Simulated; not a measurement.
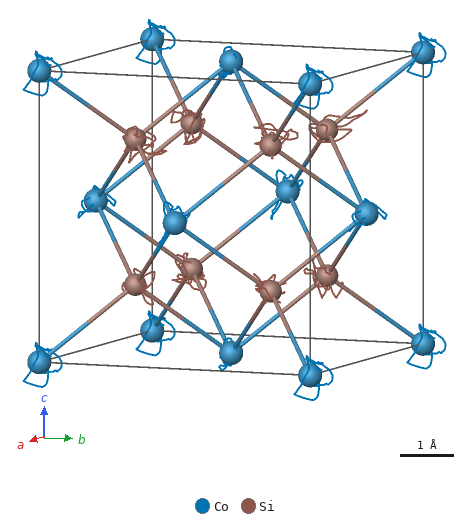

Molecular dynamics of a 12-atom cell of CoSi$_{2}$ (set up in Fm-3m), 1.02 ps long. The cell was cut from the crystal with space group Fm-3m. Lines trace each atom's path, in the colour of its element; spheres stand at the starting positions. Seen from a free direction in the simulation cell.

Computed with DFT PBE, scalar-relativistic, plane waves, PAW. Settings: plane-wave cutoff 420 eV; k-point mesh 2 × 2 × 2; Fermi-Dirac smearing 0.24 eV; low-accuracy preset; volume 1.15 times that of the reference cell; Langevin thermostat (NVT); set temperature 300 K, then to 2800 K over 510 steps; time step 2 fs; friction 0.02 per fs.

> How do the atoms move?

In the second half of the run the atoms are, in the root-mean-square, this far from where they began (common drift taken out): Si 0.33 Å, Co 0.31 Å. That is small against the typical shortest distance between atoms in the first frame, about 2.4 Å: the atoms vibrate about their sites and the arrangement holds. Bond changes: 8 Si–Si contacts open and close in turn; 12 Si–Si bonds break between 536 fs and 894 fs; 7 Si–Si bonds form between 702 fs and 990 fs. Under the programmed temperature the kinetic temperature goes from 316 K (first eighth) to 1995 K (last eighth), with a peak of 3673 K. The potential energy in the second half lies on average 210 meV per atom above the first frame.

Limits of the set-up: the k-point mesh may be coarse for a cell with partly filled bands; the program's low-accuracy preset was used; an element that often carries a moment was run without spin polarisation.

Cost: 36 min on 1 thread of Arm Neoverse V2, with other jobs on the host, peak memory 0.53 GiB.

PAW datasets: the set soft_1.
